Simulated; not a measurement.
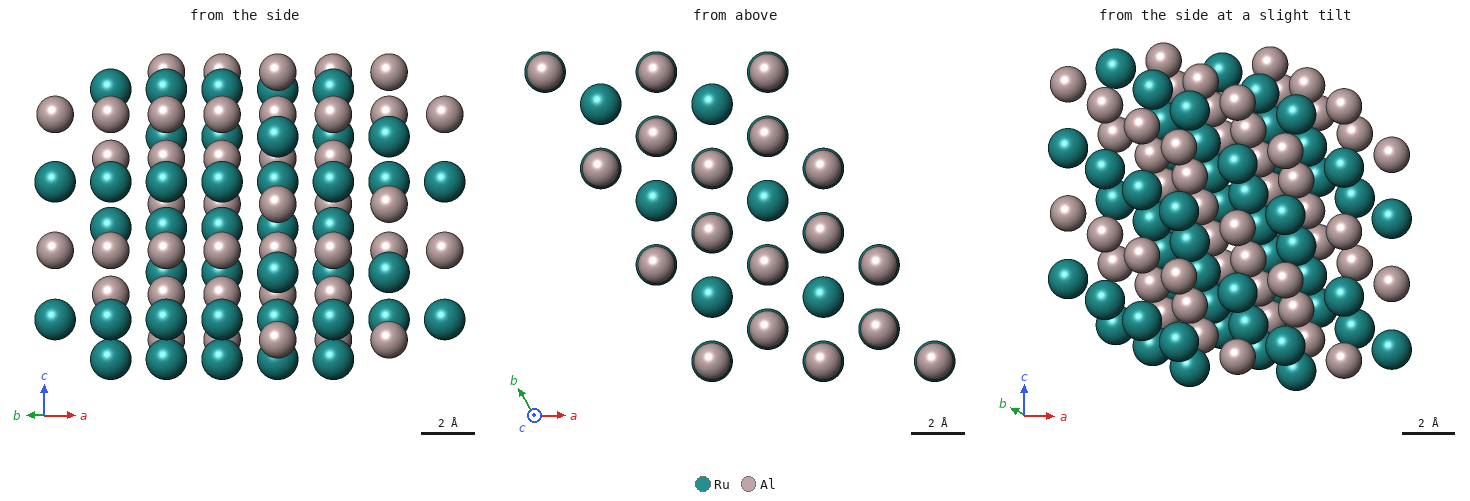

A spheres-only picture of a periodic slab, seen from the side, from above and from the side at a slight tilt. The surface normal points up in side views; the vacuum is left out. 2×3 cells are drawn in the plane, with atoms at the edges repeated.

The cell holds 7 Al, 7 Ru. The slab was cut from bulk AlRu (Pm-3m).

**How is each face terminated?**

The top face ends in Al, the bottom face in Ru. The faces differ, so the slab can carry a dipole.

**Estimate the thickness.**

About 11 Å from the lowest to the highest atom.

**State the number of planes and their content from above.**

14 planes: Al / Ru / Al / Ru / Al / Ru / Al / Ru / Al / Ru / Al / Ru / Al / Ru.

**Which (hkl) is this?**

(1 1 1).

Calculation details: unnamed code, DFT r2SCAN, scalar-relativistic, plane waves, PAW; 500 eV cutoff, Brillouin-zone sampling on a 9×9×1 mesh, Gaussian smearing of 0.1 eV, no spin polarisation.

**What is the work function on either side?**

4.59 eV at the top and 4.46 eV at the bottom.

The model was built from a structure based on an entry of the Crystallography Open Database, from which, or from its relaxed cell, a slab was cut. The atoms were relaxed in a fixed cell with the program, DFT r2SCAN, scalar-relativistic, plane waves, PAW.

Time and hardware: the r2SCAN relaxation behind this (14 atoms in its input) took 2.1 min of wall time on 2 threads of Intel Xeon 6975P-C (Granite Rapids), with a peak memory of 1.8 GiB. The command was `dft run input.yaml --threads 2 --pin off --max-ram 5120MiB --backend cpu --events-out ev --progress --plain --runs-dir out`. The host was shared with other jobs. The program was a development build.
